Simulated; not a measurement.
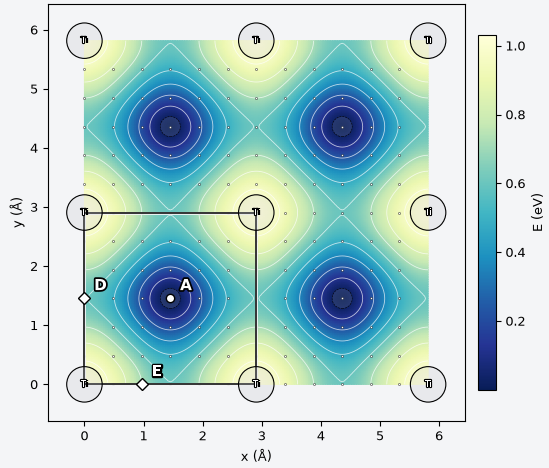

Si on a Ti(100) slab cut from the Fm-3m phase, its upper half relaxed before the scan (3 atoms of substrate and one adsorbate in a 1 × 1 cell). Si is moved over the surface cell; relaxed at each place: the height of the adsorbate's atoms; substrate rigid; the origin of the map has the adsorbate above Ti3. Places are given modulo a cell vector. The map is drawn in real space over the plane of the surface. Grid: 6 × 6 points; 10 points were computed and 26 follow by symmetry. Energies: eV, counted from the lowest grid point. With one adsorbate in each 1 × 1 cell, its nearest image is 2.9 Å away, so neighbouring adsorbates interact. All numbers below come from DFT PBE, scalar-relativistic, plane waves, PAW. Settings: cutoff 420 eV, k-mesh 9×9×1, gaussian smearing 0.1 eV, no spin polarisation.

The picture shows a smooth colour map with a few white contour lines, dots at the grid points, labelled circles for the atoms of the top layer and small ones for the second layer, the outline of one cell of the 2 × 2 shown, lettered points. Between grid points the surface is interpolated.

> What kind of point is each of A, D: minimum, saddle, maximum or slope?

A: minimum; D: saddle point. (In these two coordinates alone; a stationary point may lie a little off the grid point.)

> Rank the lettered points by energy, lowest first.

A (0.00 eV), D (0.60 eV), E (0.72 eV).

PAW datasets: the set soft_1.

The run behind this (4 atoms in its input) took 6.4 min of wall time on one thread of Arm Neoverse V1. Launch command: `dft run input.yaml --threads 1 --pin off --max-ram 3072MiB --backend cpu --events-out ev --progress --plain --runs-dir out`. The host was shared with other jobs. The program was a development build.
